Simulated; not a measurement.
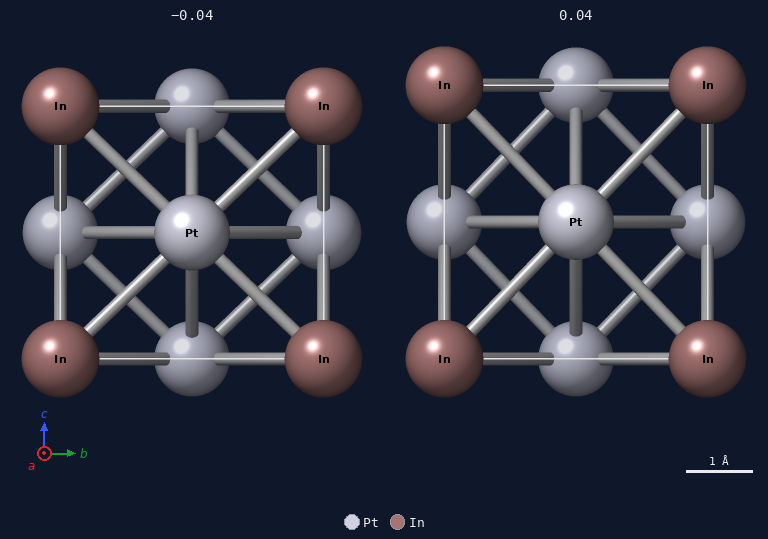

A crystal of InPt₃ (set up in P4/mmm), held at several strains, with the atoms relaxed (per unit of the tabulated number the cell is strained by 1.0 along c). The picture shows the first and the last member. The picture is a ball-and-stick view of the cell of the calculation, seen along the a axis.

Computed with an electronic-structure code: PBEsol, built-in PAW. (plane-wave cutoff 420 eV; k-point mesh 6 × 6 × 6; occupations fermi-dirac; smearing width 0.05 eV; no spin polarisation; atoms relaxed in a fixed cell; force threshold 0.01 eV/Å)

| strain | energy (meV/atom) |
| --- | --- |
| −0.04 | 29.76 |
| −0.02 | ? |
| −0.01 | 2.55 |
| 0 | 0.00 |
| 0.01 | 0.40 |
| 0.02 | 3.59 |
| 0.04 | 17.66 |

**One row is withheld. What does the calculation give there?**

A parabola through three neighbouring rows (−0.04, −0.01, 0) gives, with Lagrange weights, (0.1667)(29.76) + (1.3333)(2.55) + (−0.5000)(0.00) = 8.36 meV/atom. The calculation gives 8.24 meV/atom. The estimate is 0.12 meV/atom too high. From the first member to the last: In–Pt 2.764 → 2.877 Å, Pt–Pt 2.764 → 2.877 Å.

The whole series:

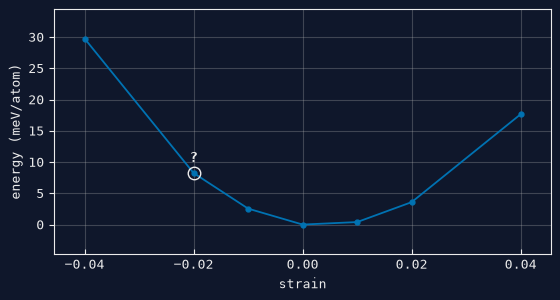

Whether another phase lies lower wasn't checked.

Run times: 7 timed runs behind this (PBEsol relaxation; inputs of 4 atoms) needed 2.2 to 4.2 s of wall time each (median 3.6 s), on 2 threads of Arm Neoverse V2. Launch command: `dft run input.yaml --threads 2 --pin off --max-ram 5632MiB --backend cpu --events-out ev --progress --plain --runs-dir out`. The hosts were shared, so the times are rough. The program was a development build.
